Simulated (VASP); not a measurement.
System: Si, space group I4/mmm (No. 139), 4 atoms in the primitive cell; a = 6.651 Å, c = 3.845 Å (tetragonal axes). Starting point: LDA, VASP PAW LDA potentials, release 64 (Si_GW), no spin polarisation, no spin-orbit coupling, 4×4×4 k mesh, 500 eV cutoff, Gaussian smearing of 0.01 eV (VASP 6.6.1). Many-body step: G0W0 with GW iterations 1, cutoff of the response function 150 eV, frequency points 50 and empty bands 354.

In LDA the smallest gap over these k points is 0.15 eV, with direct gaps of 0.28 eV at M, 1.95 eV at Γ and 2.17 eV at P.

> What does G0W0 give?

Over the k points that were corrected, the smallest gap goes from 0.15 eV in LDA (M to P) to 0.68 eV in G0W0 (M to P), a change of +0.53 eV. Counted from the valence top, the lowest empty level moves by +0.54 eV at M, +0.57 eV at Γ and +0.53 eV at P; over the 13 points that were corrected the shifts run from +0.50 to +0.62 eV: a spread of 0.12 eV on a mean of 0.54 eV, so one scissor shift describes this level only roughly. The top filled level also moves against the valence top, by −0.10 eV at X. Down to 5.3 eV under the top, the filled levels keep their depth under the top to within 0.11 eV.

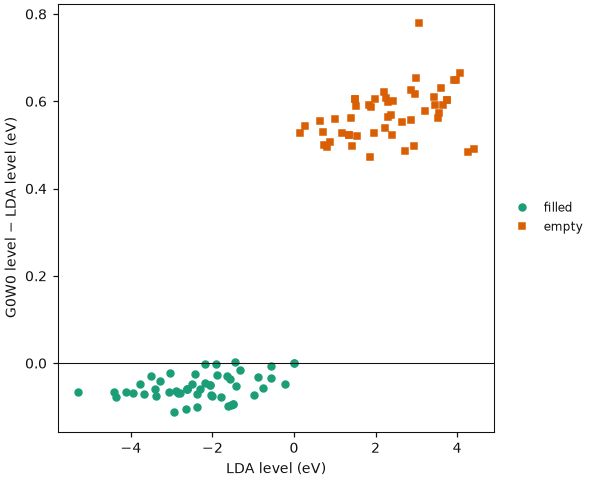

Change of each level from LDA to G0W0 against its LDA energy, both sets counted from their own valence top.

| k point | LDA direct gap (eV) | G0W0 direct gap (eV) |
| --- | --- | --- |
| M | 0.28 | 0.82 |
| Γ | 1.95 | 2.54 |
| P | 2.17 | 2.77 |

The k mesh is coarse (spacing up to 0.47 Å⁻¹), so the values aren't converged. Bands, screening cutoff and mesh are small and nothing is extrapolated, so the quasiparticle values aren't converged. This isn't the form of Si at room conditions, which is diamond.

Time and hardware: the VASP run behind this (4 atoms in its input) took 13 min on 4 MPI ranks of Intel Xeon Platinum 8488C (Sapphire Rapids). The command was `mpirun -np 4 vasp_std > vasp.out`. The host was shared, so the time is rough.
